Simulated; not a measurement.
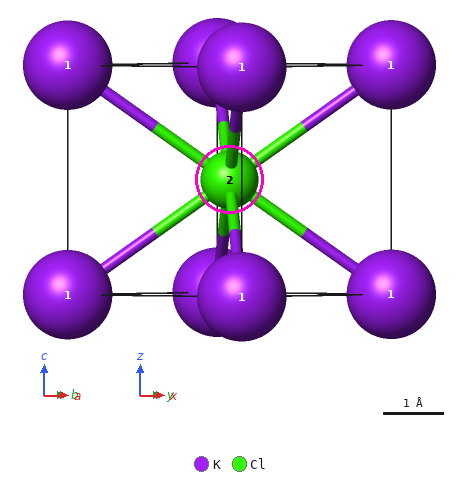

Energy scan for crystalline KCl (Pm-3m), in which Cl2 (one in each cell of 2 atoms) is moved over the plane of the Cartesian directions [1 1 0] and z, all else fixed. The picture shows the reference cell. The ringed atoms are those of the scanned coordinate. The picture is a ball-and-stick view of the cell of the calculation, seen nearly along the normal of the scanned plane.

The calculation used DFT PBEsol, scalar-relativistic, plane waves, PAW. Set-up: plane-wave cutoff 420 eV; k-point mesh 6 × 6 × 6; occupations gaussian; smearing width 0.05 eV; no spin polarisation. Energies (free energies at the smearing named) are counted from the cell as listed in its source, which wasn't relaxed.

```xyz
2
Lattice="3.8392 0.0000 0.0000 0.0000 3.8392 0.0000 0.0000 0.0000 3.8392" Properties=species:S:1:pos:R:3 pbc="T T T"
K     0.0000    0.0000    0.0000
Cl    1.9196    1.9196    1.9196
```

**Predict the energy profile on a grid with rows −0.20, −0.10, 0.00, 0.10, 0.20 and columns −0.20, −0.10, 0.00, 0.10, 0.20 (displacement along [1 1 0] (Å); displacement along z (Å)).**

Rows: displacement along [1 1 0] (Å); columns: displacement along z (Å); values in meV/cell.

```tsv
	−0.20	−0.10	0.00	0.10	0.20
−0.20	22.4	13.2	10.2	13.2	22.4
−0.10	12.7	5.0	2.4	5.0	12.7
0.00	9.7	2.4	0.0	2.4	9.7
0.10	12.7	5.0	2.4	5.0	12.7
0.20	22.4	13.2	10.2	13.2	22.4
```

In pairs of (displacement along [1 1 0] (Å); displacement along z (Å)): the lowest computed point lies at (0.00, 0.00) (0.0 meV/cell), the highest at (−0.20, −0.20), (0.20, 0.20), (0.20, −0.20), (−0.20, 0.20) (22.4 meV/cell).  Over the ranges scanned the energy rises by about as much along both axes.

As a map, interpolated between the computed points (dots):

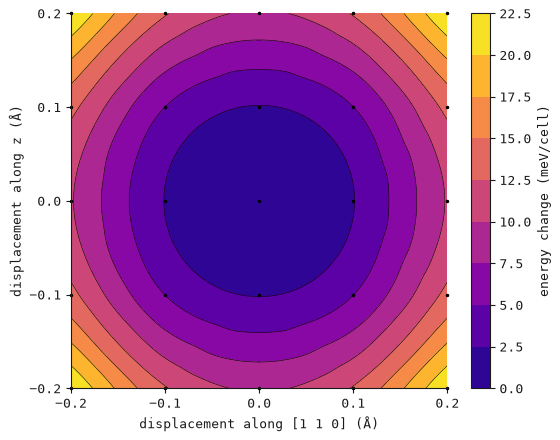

Timing: 9 of the runs behind this (PBEsol single point; inputs of 2 atoms) took 0.74 to 3.2 s of wall time each (median 2.2 s), on one thread (processor not recorded). The program was a development build.
